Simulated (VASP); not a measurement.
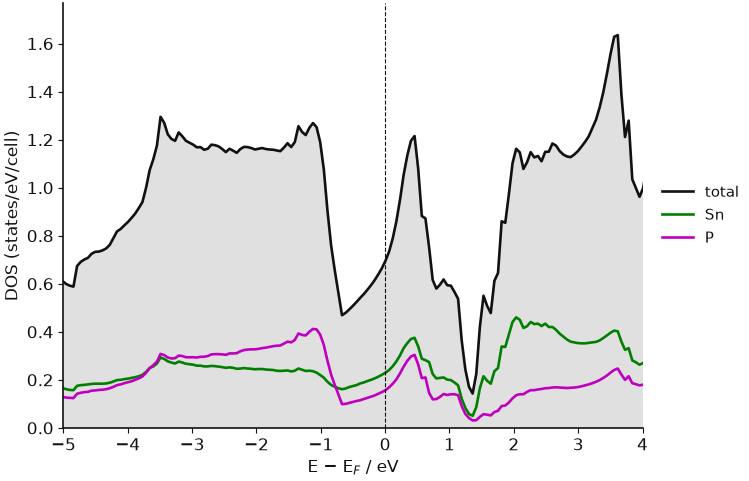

Density of states. Energies are counted from the Fermi level. The partial curves are projected inside the PAW spheres; the rest of the total lies in parts that aren't drawn and between the spheres.

System: rocksalt SnP, space group Fm-3m, 2 atoms in the primitive cell.

```cif
data_structure
_symmetry_space_group_name_H-M 'Fm-3m'
_symmetry_Int_Tables_number 225
_cell_length_a 5.5587
_cell_length_b 5.5587
_cell_length_c 5.5587
_cell_angle_alpha 90.000
_cell_angle_beta 90.000
_cell_angle_gamma 90.000
_cell_volume 171.76
loop_
_atom_site_label
_atom_site_type_symbol
_atom_site_symmetry_multiplicity
_atom_site_Wyckoff_symbol
_atom_site_fract_x
_atom_site_fract_y
_atom_site_fract_z
_atom_site_occupancy
Sn1 Sn 4 b 0.50000 0.00000 0.00000 1
P1 P 4 a 0.00000 0.00000 0.00000 1
```

VASP; PBEsol, VASP PAW PBE potentials, release 64 (Sn_d, P), no spin polarisation, no spin-orbit coupling, 10×10×10 k mesh in the self-consistent step, 520 eV cutoff, Fermi-Dirac smearing of 0.05 eV.

### What is the density of states at the Fermi level?

It is a metal. The density of states at the Fermi level is about 0.73 per eV and cell (mean within 0.25 eV), or 0.36 per atom.

### Which states dominate at the Fermi level?

By projected weight, the states within 0.3 eV of the Fermi level are Sn (59 %) and P (41 %).

The density of states was taken on a 15×15×15 mesh with the tetrahedron method. The PAW data sets were made with another functional. Spin-orbit coupling is left out, which matters for Sn. The cell comes from a database of computed structures, and whether it is the stable form of this composition wasn't checked.

The VASP run behind this (2 atoms in its input) took 88 s of wall time on one MPI rank of Intel Xeon Platinum 8259CL (Skylake/Cascade Lake). Launch command: `mpirun -np 1 vasp_std > vasp.out`. The host was shared with other jobs, which can slow a run.
